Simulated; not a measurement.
# MgO: what the fields show

```
Mg O
1.0
     2.91683    0.00000    0.00000
    -1.45842    2.52605    0.00000
     0.00000    0.00000    2.65553
Mg O
1 1
Direct
  0.00000 0.00000 0.00000
  0.33333 0.66667 0.50000
```

Space group P-6m2; a structure from a database of computed crystals, not necessarily the ambient phase.

Level of theory: Kohn-Sham DFT of a periodic cell, B3LYP, built-in PAW.

Core electrons are frozen (PAW), and the valence fields are smoothed inside the atomic spheres.

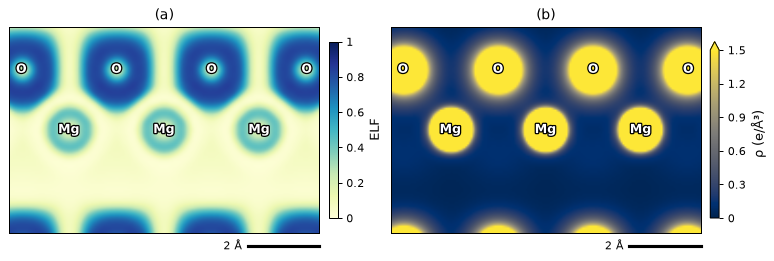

Figure 1. (a) electron localisation function; (b) valence charge density (pseudo) on the (110) plane of the conventional cell.

> Describe what can be read from this map.

- The section cuts through Mg and O sites.
- Mg–O (2.14 Å): ρ at the midpoint is about 0.32 e/Å³; the ELF peaks at about 0.85 in the valence shell of O, 0.6 Å from its nucleus, and is about 0.35 at the midpoint: a largely ionic contact.
- Between the atoms the lowest density in this plane is 0.04 e/Å³.

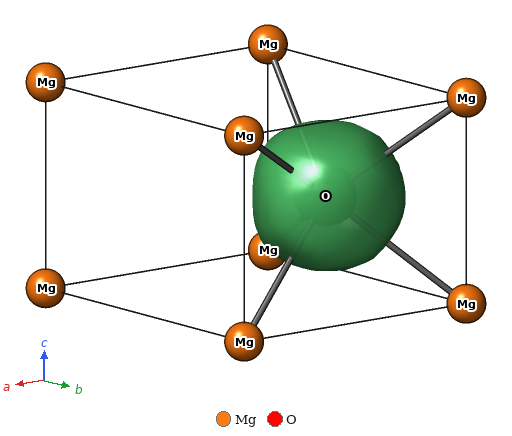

Figure 2. Isosurface of the ELF at 0.7 (green), seen at an oblique angle. Only the valence region is drawn (cores and ρ < 0.01 e/Å³ removed). Sticks mark near contacts.

> Where are the electrons localised?

At this value the surface marks out one region wrapped around O (its valence shell), counted in one cell of 2 atoms. Regions shared between cells count once.

> Metal or insulator at this level of theory?

It is gapped, with a Kohn–Sham gap of 5.4 eV on the k-point mesh (the band edges may lie off the mesh, which would make the gap smaller).

Timing: the B3LYP cell relaxation behind this (2 atoms in its input) needed 36 s on one NVIDIA H100 GPU, with 2 threads of AMD EPYC 7R13 (Zen 3). The host was shared with other jobs. The program was a development build.
